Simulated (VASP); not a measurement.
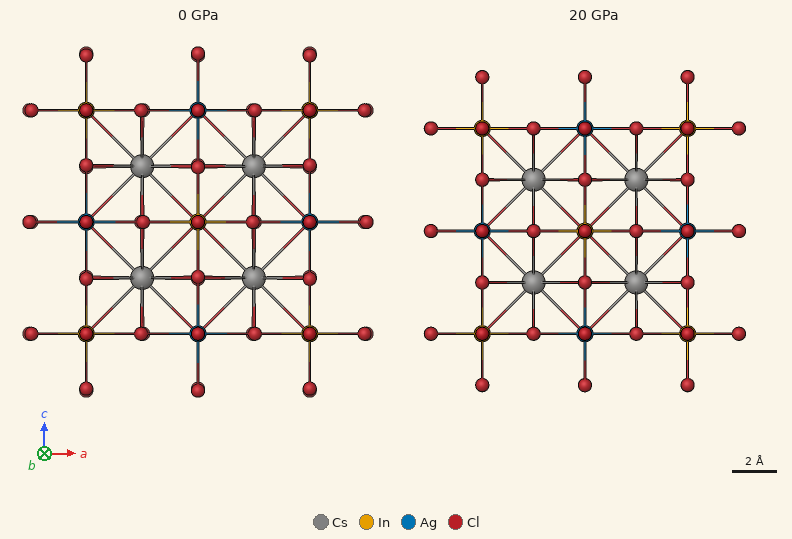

Crystalline Cs₂InAgCl₆ (set up in Fm-3m), relaxed (cell and atoms) at several target pressures. The picture shows the first and the last member. The picture is a ball-and-stick view of the conventional cell (4 times the calculation's cell), seen along the b axis. Lengths and directions refer to the drawn axes.

Computed with VASP 6.6.1: LDA, VASP PAW LDA potentials, recommended. Set-up: plane-wave cutoff 600 eV; k-point mesh 4 × 4 × 4; occupations fermi-dirac; smearing width 0.05 eV; no spin polarisation.

```
pressure (GPa)  volume (Å³/atom)   a (Å)
             0            26.551  10.203
             2                 ?       ?
             5            24.132   9.883
            10            22.606   9.670
            20            20.606   9.376
```

### One row is withheld. What does the calculation give there?

Murnaghan's form V = V₀(1 + B′P/B₀)^(−1/B′), with V₀ = 26.551 Å³ from the row at zero pressure, fits the other rows with B₀ = 42.0 GPa and B′ = 4.55 (largest miss 0.010 Å³). At 2 GPa it gives 26.551 × (1 + 4.55 × 2/42.0)^(−1/4.55) = 25.431 Å³ per atom. The calculation gives 25.396 Å³/atom (a = 10.053 Å). The estimate is 0.035 Å³/atom too high. From the first member to the last: Cl–Cs 3.607 → 3.315 Å, Ag–Cl 2.596 → 2.349 Å, Cl–In 2.505 → 2.339 Å.

The whole series:

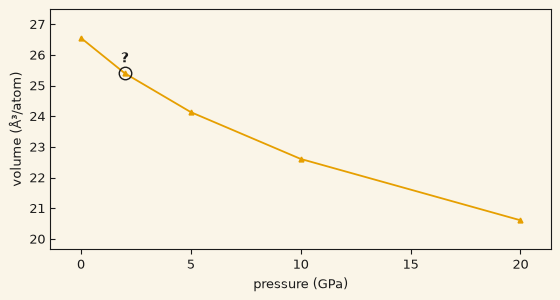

Run times: 5 timed runs behind this (LDA cell relaxation; inputs of 10 atoms) needed 8.4 to 17 min of wall time each (median 12 min), on one MPI rank of Intel Xeon Platinum 8559C (Emerald Rapids). Launch command: `mpirun -np 1 vasp_std > vasp.out`. The hosts were shared, so the times are rough.
